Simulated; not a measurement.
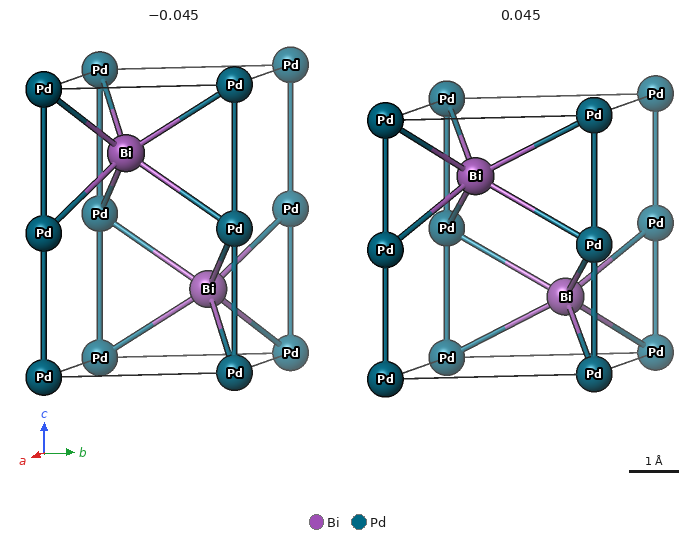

Solid BiPd (set up in P6_3/mmc), under biaxial strain in the a–b plane (c relaxed, atoms fixed by symmetry), with energies (extrapolated to zero smearing) counted from the relaxed crystal, which is the row at zero. The picture shows the first and the last member. A ball-and-stick model of the cell of the calculation, seen slightly off an axis.

Computed with an electronic-structure code: DFT PBEsol, scalar-relativistic, plane waves, PAW. (plane-wave cutoff 420 eV; k-point mesh 12 × 12 × 10; occupations gaussian; smearing width 0.1 eV; no spin polarisation; force threshold 0.008 eV/Å)

```csv
strain,energy (meV/atom),a (Å),c (Å)
−0.045,33.92,4.063,6.001
−0.03,14.39,4.127,5.867
−0.015,3.05,4.191,5.752
0.0,0.00,4.255,5.643
0.015,?,?,?
0.03,14.60,4.382,5.458
0.045,33.37,4.446,5.392
```

Estimate the missing row from the others, and compare with the calculation.

A parabola through three neighbouring rows (−0.015, 0.0, 0.03) gives, with Lagrange weights, (−0.3333)(3.05) + (1.0000)(0.00) + (0.3333)(14.60) = 3.85 meV/atom. The calculation gives 3.87 meV/atom (a = 4.318 Å, c = 5.540 Å). The estimate is 0.02 meV/atom too low. From the first member to the last: Pd–Pd 3.000 → 2.696 Å, Bi–Pd 2.785 → 2.899 Å.

The whole series:

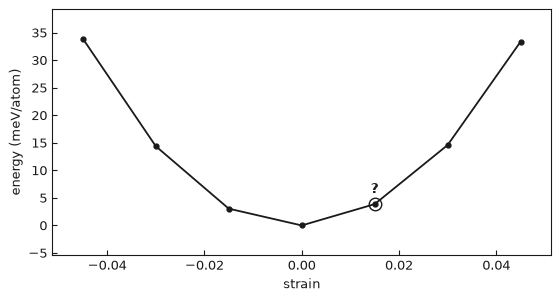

Whether another phase lies lower wasn't checked.

Wall times with 4 atoms in the input, where recorded: PBEsol single point, 20 s; PBEsol cell relaxation (6 runs), 1.7 to 2.1 min each. They ran on one thread of Arm Neoverse V1. Launch command: `dft run input.yaml --threads 1 --pin off --max-ram 2560MiB --backend cpu --events-out ev --progress --plain --runs-dir out`. This isn't a like-for-like benchmark. The hosts were shared with other jobs. The program was a development build.
